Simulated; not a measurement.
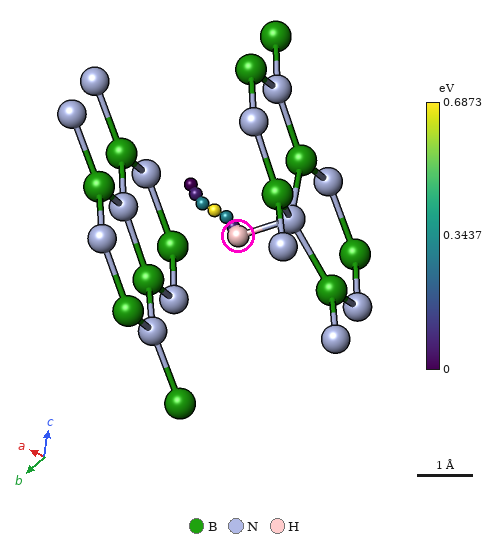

A search for the minimum-energy path of a defect cell of composition B$_{12}$HN$_{12}$ (cell charge +1) (25 atoms in the cell) by the nudged elastic band. Images are numbered from 0 (start) to 6 (end). The start is drawn whole; smaller spheres mark the moving atoms (H) in the later images, joined by lines and coloured by the energy of the image relative to the start. Style: ball-and-stick. Shown: the atoms within 3.7 Å of the middle of the path, from a free direction. The moving atom is ringed, with any periodic copies. Bonds to atoms that aren't drawn are left out.

The calculation used DFT PBE+D3(BJ), scalar-relativistic, plane waves, PAW. Run with plane-wave cutoff 420 eV; k-point mesh 2 × 2 × 2; Gaussian smearing 0.02 eV; 5 movable images; climbing image.

> What moves, how far, and at what cost in energy?

The H atom travels furthest, 1.41 Å from end to end, along [3 1 2], on a straight line. At the highest image its nearest neighbour (N) is 1.40 Å away, against 1.05 Å at the start, and the surrounding atoms stand up to 0.25 Å off the mean of their end positions. Breaking: H–N (1.05 → 2.36 Å). Forming: H–N (2.36 → 1.05 Å). The barrier is about 0.69 eV in both directions, with image 3 at the top; the ends have the same energy. The band converged in 6 iterations, with a climbing image at the top.

Limits of the set-up: the periodic images lie only 6.6 Å apart, so the values are limited by the cell's size; the cell is charged, on a uniform background, and energies carry no finite-size correction.

Timing: the PBE+D3(BJ) path search behind this (25 atoms in its input) took 1.7 min of wall time on 4 threads of Arm Neoverse V1, with a peak memory of 1 GiB. The command was `dft run input.yaml --threads 4 --pin off --max-ram 10240MiB --backend cpu --events-out ev --progress --plain --runs-dir out`. The host was shared, so the time is rough. The program was a development build.
